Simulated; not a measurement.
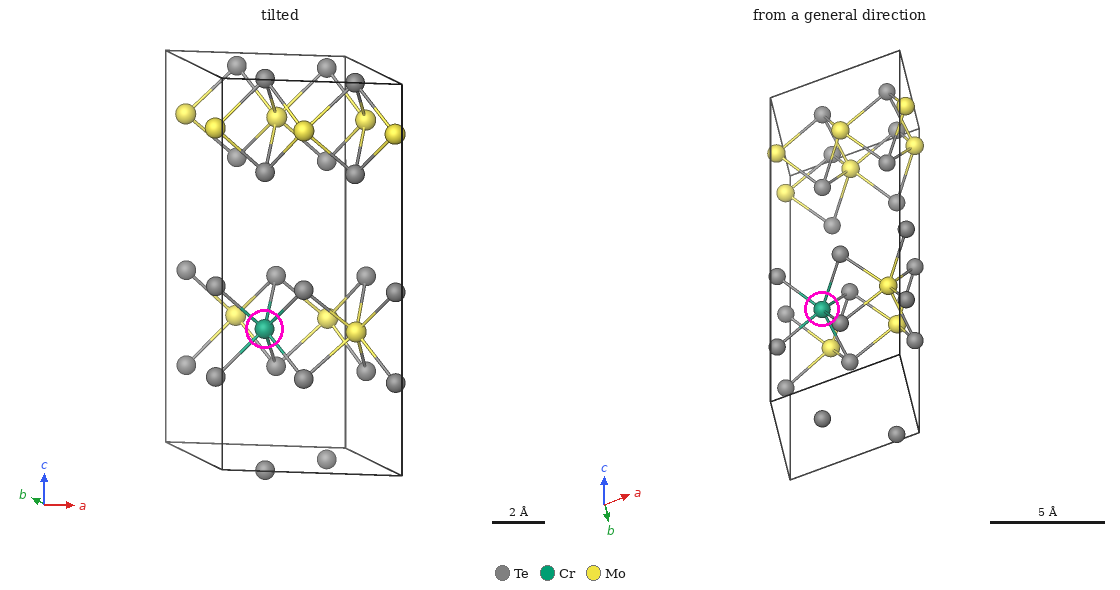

An orthographic ball-and-stick view of the structure, slightly off an axis and from a general direction. The wireframe shows the supercell. The host is Te$_{2}$Mo, in a cell of 24 sites, and the cell carries a charge of +1. A ring marks the defect's site.

How does this supercell depart from the perfect host?

Answer. Chromium on a molybdenum site (a substitutional impurity). It is bonded to six Te in a trigonal prismatic arrangement at about 2.7 Å.

The numbers come from an electronic-structure code, DFT PBE, scalar-relativistic, plane waves, PAW, using a basis cut at 420 eV, a 2×2×2 k-point grid, Gaussian smearing of 0.01 eV, collinear spins.

Does the defect leave unpaired spin?

Answer. Yes, a net moment of 1.0 μB per cell in this solution.

The atoms were relaxed in the host's cell with DFT PBE, scalar-relativistic, plane waves, PAW.

The PBE relaxation behind this (24 atoms in its input) took 88 s of wall time on 4 threads of virtual AMD Turin (Zen 5), with a peak memory of 3.8 GiB. The machine was shared, so the time is rough. The program was a development build.
